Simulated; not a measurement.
## TaN: a changed input and its effect

System: TaN (R-3m, 2 atoms in the cell).
Method of run 1: DFT PBE, scalar-relativistic, plane waves, PAW, PAW set soft_1, no spin polarisation.

The structure derives from an entry of the Crystallography Open Database. Text and figures count atoms from 1; the logs count them from 0 in places.

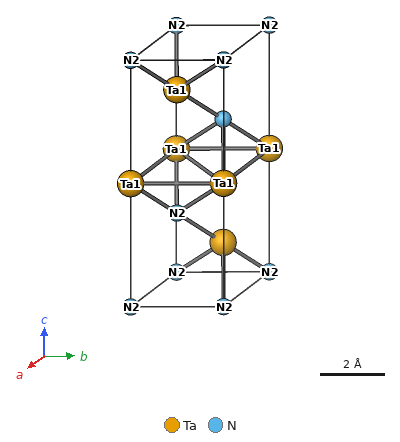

Fig. 1: The structure (ball-and-stick view of the cell 3 times as large as that of the calculation, set on its symmetry axes, seen at an oblique angle; atoms are numbered from 1 in the order of the input). Near neighbours in the crystal (not all of them lie inside the picture): Ta has 6 N at 2.23 Å and 6 Ta at 2.94 Å; N has 6 Ta at 2.23 Å.

### The input, run 1
```yaml
crystal:
  lattice:
    - [0.2765317109, 2.3546758311, 2.3546758311]
    - [2.3546758311, 0.2765317109, 2.3546758311]
    - [2.3546758311, 2.3546758311, 0.2765317109]
  atoms:
    - { symbol: Ta, position: [0.5, 0.5, 0.5] }
    - { symbol: "N", position: [0.0, 0.0, 0.0] }
basis:
  ecutwfc: 520.0
kpoints:
  mp_grid: { grid: [20, 20, 20] }
hamiltonian:
  xc: pbe
  pseudopotentials: { kind: paw, paw: { folder: soft_1 } }
scf:
  occupations: { method: gaussian, width: 0.15 }
output:
  forces: true
  stress: true
  eigenvalues: true
```

Launched with:
```bash
dft run input.yaml --threads 1 --pin off --max-ram 2048MiB --backend cpu --events-out ev --progress --plain --runs-dir out
```

Hardware: 1 thread of Arm Neoverse N1, 98 GiB of memory available, shared host.

### Output, shortened to warnings, some set-up lines, iterations and results (run 1)
```
Basis set: ecut = 520 eV, 593 PW (Γ), exchange–correlation on 50×50×50 points (8 copies of the dense FFT grid, shifted against one another)
Symmetry: 12 space group operations
k-points: 781 of 8000
Initial density: superposition of atomic densities (chi_scale 0.1, normalization cell, long waves kept (reshape's long-wave potential 0.00 eV rms))
[...]
SCF iter   1: F=—  HF=-10318.895333 eV  |F-HF|=—  |Δ(HF+E_count)|=         —  Δρ=5.41e-2  dr2=6.37e-1  ethr=3.10e-3  ⟨swp⟩=5.0  Hψ=49962  notcnv=0
SCF iter   2: F=—  HF=-10318.827160 eV  |F-HF|=—  |Δ(HF+E_count)|=   6.82e-2  Δρ=3.50e-2  dr2=2.81e-1  ethr=3.10e-3  ⟨swp⟩=1.0  Hψ=16415  notcnv=0
SCF iter   3: F=—  HF=-10318.769870 eV  |F-HF|=—  |Δ(HF+E_count)|=   5.73e-2  Δρ=2.27e-3  dr2=4.45e-4  ethr=1.56e-3  ⟨swp⟩=2.0  Hψ=16332  notcnv=0  defer=10
SCF iter   4: F=—  HF=-10318.770027 eV  |F-HF|=—  |Δ(HF+E_count)|=   1.57e-4  Δρ=4.38e-4  dr2=3.69e-5  ethr=2.47e-6  ⟨swp⟩=2.2  Hψ=19950  notcnv=0  defer=10
SCF iter   5: F=—  HF=-10318.770022 eV  |F-HF|=—  |Δ(HF+E_count)|=   4.99e-6  Δρ=5.98e-5  dr2=1.91e-7  ethr=2.05e-7  ⟨swp⟩=2.1  Hψ=15840  notcnv=0  defer=12
SCF iter   6: F=-10318.770022 eV  HF=-10318.770022 eV  |F-HF|=2.33e-9  |Δ(HF+E_count)|=   2.50e-7  Δρ=8.10e-6  dr2=7.02e-9  ethr=5.56e-10  ⟨swp⟩=5.3  Hψ=47008  notcnv=0
SCF 1 converged in 6 iterations: F = -10318.770022 eV  dr2 = 7.02e-9
SCF converged after 6 iterations
Free energy (F): -10318.770022 eV
Harris-Foulkes:  -10318.770022 eV  (|F-HF|=2.33e-9)
Internal energy: -10318.759427 eV  (E = F + TS)
E sigma→0 (E₀):  -10318.764725 eV
Entropy (-TS):   -0.010595 eV (-5.298 meV/atom)
Fermi energy:    20.786411 eV
--- Per-component energies (eV) ---
  E_band       = -50.841446
  E_kinetic    = 524.252403
  E_local      = -577.161834  (includes V_loc(G=0)·N_el)
  E_nonlocal   = 24.054762
  E_hartree    = 205.826640
  E_xc         = -381.691631
  E_vxc        = -310.442742  (∫ρ·V_xc dr)
  E_paw        = -8432.715136  (= ΣΔE_a)
  E_vpaw       = -123.196330  (= ΣTr[D̂ρ^β])
  E_aug_tail   = 0.000017  (compensation charges beyond the density's cutoff)
  E_ewald      = -1681.324647
  E_smearing   = -0.010595  (= −TS)
  E_closure    = -0.000000  (closes the sum)
  Σ components = -10318.770022   (vs F -10318.770022, Δ=0.00e0)
--- Forces (eV/Å), atoms counted from 1 ---
  atom   1  Ta    -0.00000000     0.00000000    -0.00000000
  atom   2  N     -0.00000000    -0.00000000     0.00000000
  max |Σ_I F_I| component: 7.36e-30 eV/Å
--- Stress (GPa, compression-positive) ---
        1.625629      -5.933879      -5.933879
       -5.933879       1.625629      -5.933879
       -5.933879      -5.933879       1.625629
  P = ⅓ Tr σ = 1.6256 GPa (16.256 kbar)
```

The input of run 2 differs as follows (lines with − go, lines with + come):
```diff
-    - [0.2765317109, 2.3546758311, 2.3546758311]
-    - [2.3546758311, 0.2765317109, 2.3546758311]
-    - [2.3546758311, 2.3546758311, 0.2765317109]
+    - [0.1323656934, 2.2157711506, 2.2157711506]
+    - [2.2157711506, 0.1323656934, 2.2157711506]
+    - [2.2157711506, 2.2157711506, 0.1323656934]
```

Predict how the results change.

With the same functional and potentials, run 2 lies 29.3 meV per atom higher. The pressure goes from 1.63 to 33.50 GPa. The volume per atom goes from 10.77 to 9.91 Å³. The number of SCF iterations is the same. The plane waves at Γ go from 593 to 543.

### Output, shortened to warnings, some set-up lines, iterations and results (run 2)
```
Basis set: ecut = 520 eV, 543 PW (Γ), exchange–correlation on 48×48×48 points (8 copies of the dense FFT grid, shifted against one another)
Symmetry: 12 space group operations
k-points: 781 of 8000
Initial density: superposition of atomic densities (chi_scale 0.1, normalization cell, long waves kept (reshape's long-wave potential 0.00 eV rms))
[...]
SCF iter   1: F=—  HF=-10318.896531 eV  |F-HF|=—  |Δ(HF+E_count)|=         —  Δρ=6.40e-2  dr2=8.51e-1  ethr=3.10e-3  ⟨swp⟩=5.0  Hψ=48880  notcnv=0
SCF iter   2: F=—  HF=-10318.793962 eV  |F-HF|=—  |Δ(HF+E_count)|=   1.03e-1  Δρ=4.09e-2  dr2=3.65e-1  ethr=3.10e-3  ⟨swp⟩=1.5  Hψ=16893  notcnv=0  defer=32
SCF iter   3: F=—  HF=-10318.711468 eV  |F-HF|=—  |Δ(HF+E_count)|=   8.25e-2  Δρ=3.08e-3  dr2=7.60e-4  ethr=2.03e-3  ⟨swp⟩=2.0  Hψ=16296  notcnv=0  defer=33
SCF iter   4: F=—  HF=-10318.711441 eV  |F-HF|=—  |Δ(HF+E_count)|=   2.77e-5  Δρ=5.67e-4  dr2=6.80e-5  ethr=4.22e-6  ⟨swp⟩=2.5  Hψ=22840  notcnv=0  defer=33
SCF iter   5: F=—  HF=-10318.711423 eV  |F-HF|=—  |Δ(HF+E_count)|=   1.71e-5  Δρ=6.63e-5  dr2=1.72e-7  ethr=3.78e-7  ⟨swp⟩=2.1  Hψ=15701  notcnv=0  defer=34
SCF iter   6: F=-10318.711424 eV  HF=-10318.711424 eV  |F-HF|=8.50e-9  |Δ(HF+E_count)|=   4.06e-7  Δρ=9.50e-6  dr2=1.34e-8  ethr=5.56e-10  ⟨swp⟩=5.8  Hψ=47967  notcnv=0
SCF 1 converged in 6 iterations: F = -10318.711424 eV  dr2 = 1.34e-8
SCF converged after 6 iterations
Free energy (F): -10318.711424 eV
Harris-Foulkes:  -10318.711424 eV  (|F-HF|=8.50e-9)
Internal energy: -10318.703057 eV  (E = F + TS)
E sigma→0 (E₀):  -10318.707240 eV
Entropy (-TS):   -0.008367 eV (-4.184 meV/atom)
Fermi energy:    23.185899 eV
--- Per-component energies (eV) ---
  E_band       = -18.395811
  E_kinetic    = 531.187980
  E_local      = -520.247589  (includes V_loc(G=0)·N_el)
  E_nonlocal   = 24.544758
  E_hartree    = 191.637924
  E_xc         = -383.803500
  E_vxc        = -313.235660  (∫ρ·V_xc dr)
  E_paw        = -8433.429541  (= ΣΔE_a)
  E_vpaw       = -123.920741  (= ΣTr[D̂ρ^β])
  E_aug_tail   = -0.000009  (compensation charges beyond the density's cutoff)
  E_ewald      = -1728.593079
  E_smearing   = -0.008367  (= −TS)
  E_closure    = -0.000000  (closes the sum)
  Σ components = -10318.711424   (vs F -10318.711424, Δ=0.00e0)
--- Forces (eV/Å), atoms counted from 1 ---
  atom   1  Ta     0.00000000     0.00000000    -0.00000000
  atom   2  N      0.00000000    -0.00000000     0.00000000
  max |Σ_I F_I| component: 8.41e-30 eV/Å
--- Stress (GPa, compression-positive) ---
       33.496313      -3.767981      -3.767981
       -3.767981      33.496313      -3.767981
       -3.767981      -3.767981      33.496313
  P = ⅓ Tr σ = 33.4963 GPa (334.963 kbar)
```

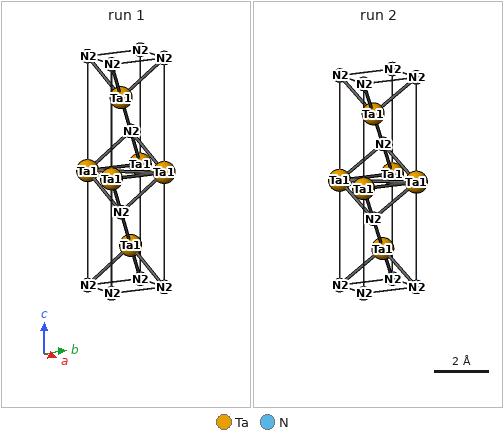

Fig. 2: The two input geometries at one scale (ball-and-stick view of the cell 3 times as large as that of the calculation, set on its symmetry axes, seen slightly off an axis). The atoms keep their places relative to the cell (all moves are under 0.005 Å). The drawn cell changes as follows: a = b 2.939 → 2.946 Å (+0.3 %), c 8.636 → 7.905 Å (−8.5 %); the volume changes by −8.0 %. Among the contacts that change: Ta1–N2 2.225 → 2.152 Å, Ta1–Ta1 2.939 → 2.946 Å.

### The two runs side by side

```csv
quantity,run 1,run 2
outcome,converged,converged
free energy per atom (eV),−5159.3850,−5159.3557
"energy per atom, smearing taken to zero (eV)",−5159.3824,−5159.3536
gap on the mesh (eV),0.00,0.00
pressure (GPa),1.63,33.50
volume per atom (Å³),10.77,9.91
largest force (eV/Å),0.000,0.000
SCF iterations,6,6
irreducible k-points,781,781
plane waves at Γ,593,543
wall time (shared host),26 s,24 s
```

For both runs: Spin–orbit coupling is left out, which matters for Ta. For run 2: The cell is under a pressure of 33 GPa at this level, so it is not at its volume of zero pressure.
